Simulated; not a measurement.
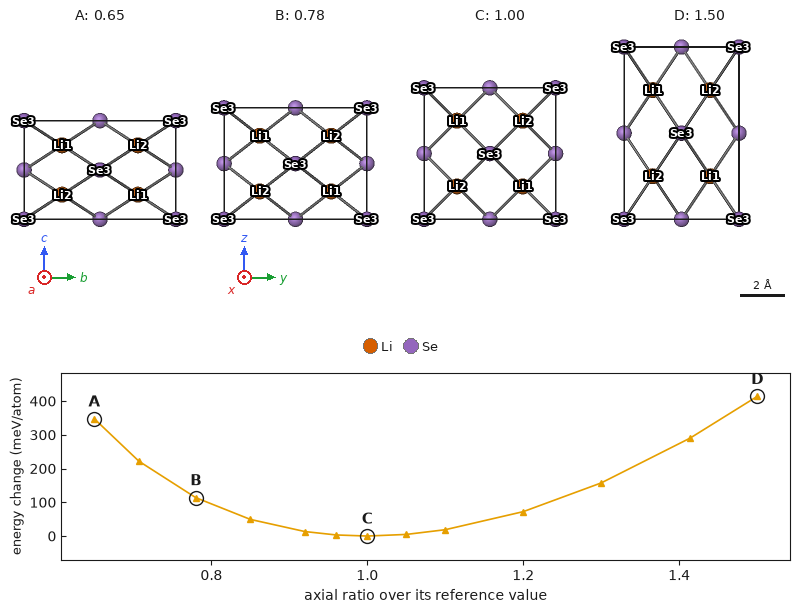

A scan of crystalline Li2Se (Fm-3m): the ratio of the cell's length along z to its lengths across, counted as 1 for the reference, is changed at fixed volume (a tetragonal or Bain path), with the atoms kept at their fractional coordinates. x, y and z are the Cartesian axes of the input. The lettered frames are marked on the plot. A ball-and-stick model of the conventional cell (4 times the calculation's cell), seen along the a axis. Lengths and directions refer to the drawn axes.

Method: DFT r2SCAN, scalar-relativistic, plane waves, PAW. Settings: plane-wave cutoff 500 eV; k-point mesh 8 × 8 × 8; occupations gaussian; smearing width 0.05 eV; no spin polarisation. Energies (free energies at the smearing named) are counted from the cell as listed in its source, which wasn't relaxed.

What does the scan show?

Of the computed points the lowest is at the relative ratio 1.00, 0 meV/atom. The distortion takes the space group from Fm-3m to I4/mmm. At the relative ratio 1.50 the cell of the drawing goes a 6.005 → 5.246 Å, b 6.005 → 5.246 Å, c 6.005 → 7.869 Å.

Timing: 13 of the runs behind this (r2SCAN single point; inputs of 3 atoms) took 5.8 to 13 s of wall time each (median 9.3 s), on one thread of Arm Neoverse V1. Launch command: `dft run input.yaml --threads 1 --pin off --max-ram 2560MiB --backend cpu --events-out ev --progress --plain --runs-dir out`. The hosts were shared, and the program was a development build.
